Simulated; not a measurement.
A point defect in LiNbO3. A set of calculations on one system.

Supercell: a = 7.45 Å, b = 7.45 Å, c = 7.45 Å, α = 87.26°, β = 87.26°, γ = 87.26°.

All numbers below come from DFT PBE, scalar-relativistic, plane waves, PAW.

Core electrons are frozen (PAW), so the maps are meaningful between the atoms, not at the nuclei.

### 1. The defect

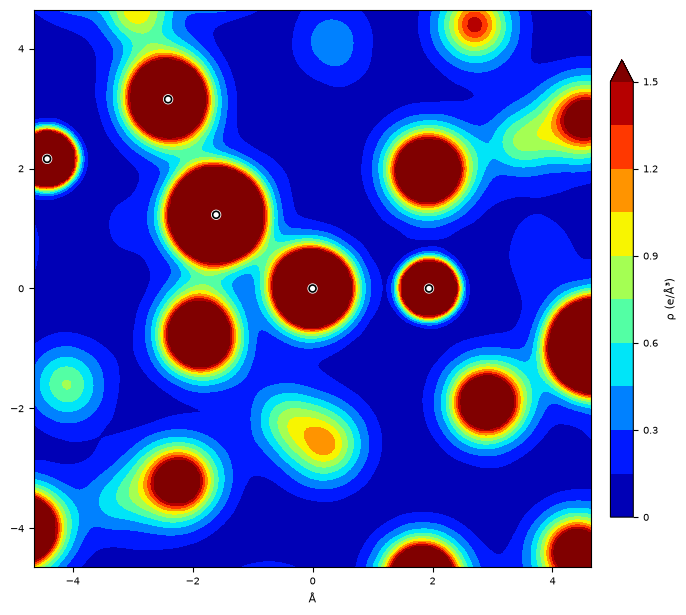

A point defect in LiNbO3, in a 40-site supercell (relaxed): valence pseudo-density, on a plane through the defect site (centre) and two of its neighbours; periodic copies of the defect may show near the edges. Circles mark nuclei.

Host space group R-3c; k mesh 3×3×3, Gaussian smearing of 0.05 eV; spin-polarised. The whole host distorts in the relaxation (its database cell isn't a minimum at this level), so more than the defect changes. Periodic copies of the defect are only 7.4 Å apart, so its states may overlap. The defect started at one place with small seeded moments; other sites and spin states weren't tried.

Which defect is it: interstitial F, an oxygen vacancy or a lithium vacancy?

Interstitial F: the cell holds an extra atom off the host sites. Counted by group (filled d shells left out), the cell holds 7 valence electrons more than the perfect one.

### 2. Spin

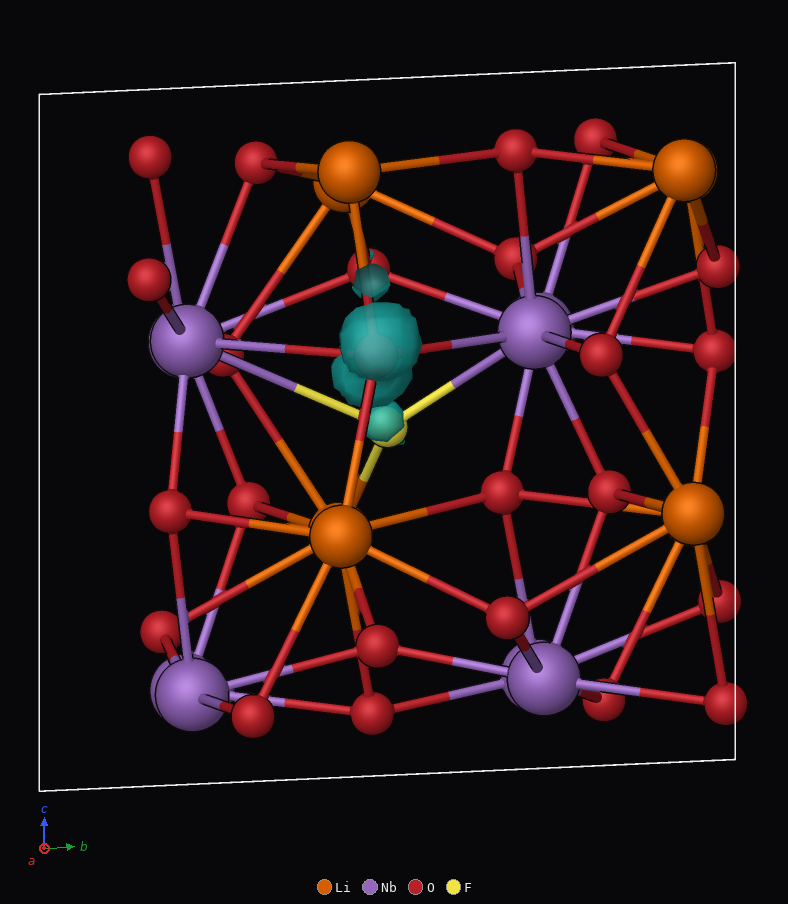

Interstitial F in LiNbO3 (40-site supercell, relaxed). Spin density (up less down): teal surfaces at +0.3, none at −0.3 e/Å³, in the supercell (defect at the centre) seen along the a axis.

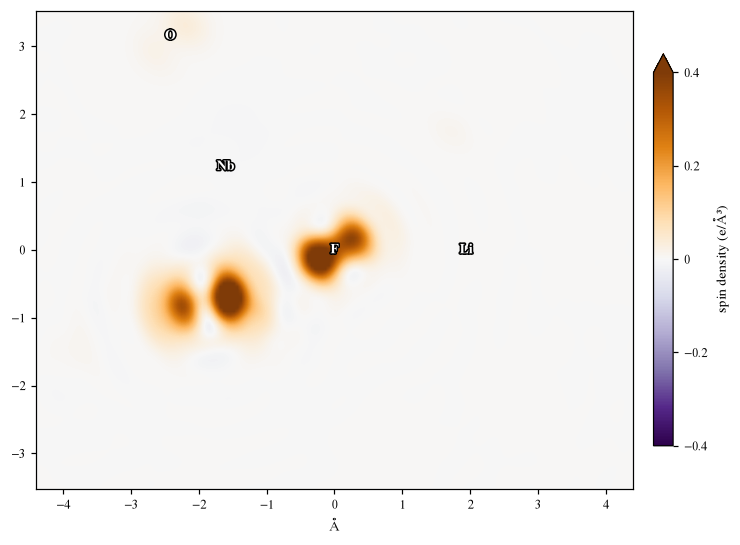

The same field as a map on a plane through the defect site (centre) and two of its neighbours; periodic copies of the defect may show near the edges.

What does the spin density show?

The supercell carries 1.0 μB. The unpaired spin is localised: about 65 % of it stands above the even share that like atoms far from the site hold, and about 75 % lies on the five atoms within 2.3 Å of the site, out of 41. The largest shares are on one O atom 2.1 Å from the site (60 %), one O atom 3.7 Å from the site (15 %) and the F atom at the site (15 %). Shares are sums over atomic cells sized by the Bader volumes.

### 3. States near the Fermi level

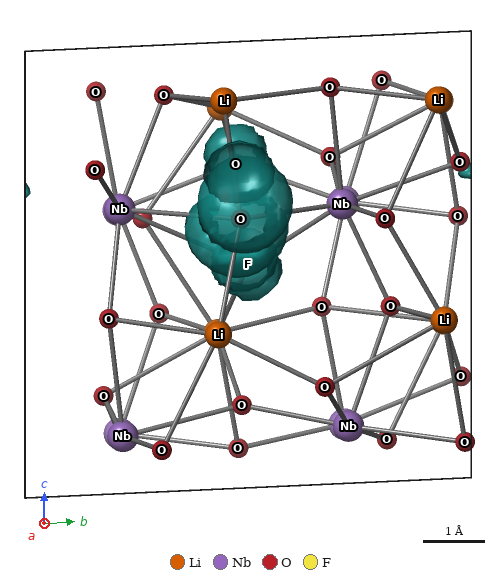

Interstitial F in LiNbO3 (40-site supercell, relaxed). Density of the Kohn–Sham states between +0.31 and +0.42 eV from the Fermi level (set midway between the highest filled and lowest empty level), scaled to one electron: teal surface at 0.03 1/Å³, in the supercell (defect at the centre) seen along the a axis.

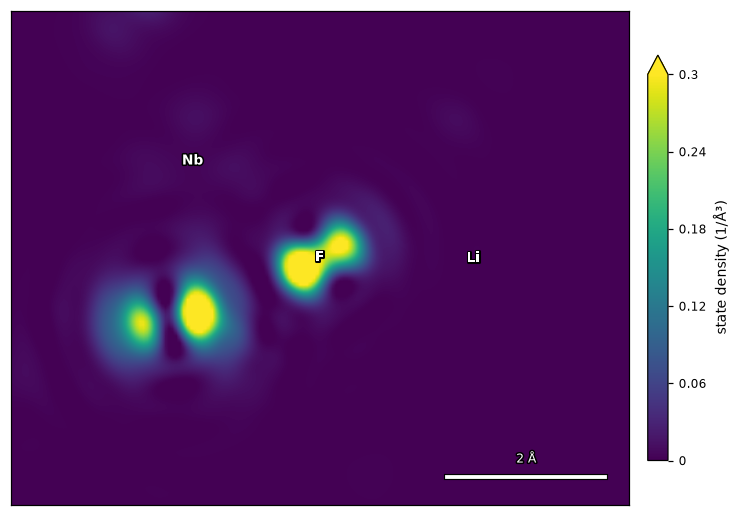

Second picture: a map on a plane through the defect site (centre) and two of its neighbours; periodic copies of the defect may show near the edges.

Is this a localised defect state, and where does it sit?

The state is localised: about 60 % of it stands above the even share that like atoms far from the site hold, and about 70 % lies on the five atoms within 2.3 Å of the site, out of 41. The largest shares are on one O atom 2.1 Å from the site (55 %), one O atom 3.7 Å from the site (15 %) and the F atom at the site (15 %).
Shares are sums over atomic cells sized by the Bader volumes.
Projected on a minimal set of atomic orbitals, a measure other than the cells, its character is O 2p (80 %) and F 2p (10 %).
The window holds 1 spin-orbital, empty, all of one spin.
The perfect supercell's gap on this k mesh is 2.7 eV (semilocal functionals narrow gaps, and a coarse mesh can miss the band edges).

### 4. Changing the charge

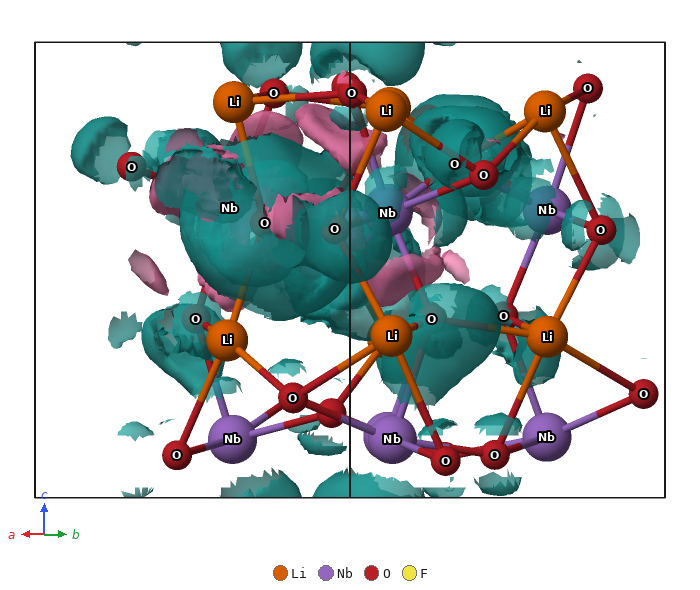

Interstitial F in LiNbO3 (40-site supercell, charge −1 at the neutral defect's positions). Change of density from the neutral defect, for each electron added, positive where density is gained: teal surfaces at +0.005 and pink ones at −0.005 1/Å³, in the supercell (defect at the centre) seen along [110] (the regions close to the nuclei are left out). Cores are masked to 0.8 Å (Li), 1.0 Å (Nb), 0.6 Å (O) and 0.6 Å (F).

Host space group R-3c; k mesh 3×3×3, Gaussian smearing of 0.05 eV; spin-polarised; the charge is compensated by a uniform background, with no correction for the cell's size. The whole host distorts in the relaxation (its database cell isn't a minimum at this level), so more than the defect changes. The F atom has relaxed 0.5 Å away from where it was put; distances are from its end position. Periodic copies of the defect are only 7.4 Å apart, so its states may overlap. The defect started at one place with small seeded moments; other sites and spin states weren't tried.

Where does the charge come from or go?

The map is the change of the whole density, so it holds the host's screening as well as the carrier: about 30 % of it stands above the even share that like atoms far from the site hold, and about 35 % lies on the five atoms within 2.3 Å of the site, out of 41. The largest shares are on one O atom 2.1 Å from the site (25 %), the F atom at the site (10 %) and one O atom 3.7 Å from the site (under 10 %).
- Shares are sums over atomic cells sized by the Bader volumes.
- The moment goes from 1.0 to 0.0 μB.
- The moment changes by about one μB, so the electron added is of one spin; this alone doesn't say whether it belongs to the defect or to a host band.

Run times: 7.9 min (neutral defect), 15 s (perfect supercell), 6.8 min (state densities) and 8.8 min (charged defect), on 4 threads of Arm Neoverse N1, on a shared host.
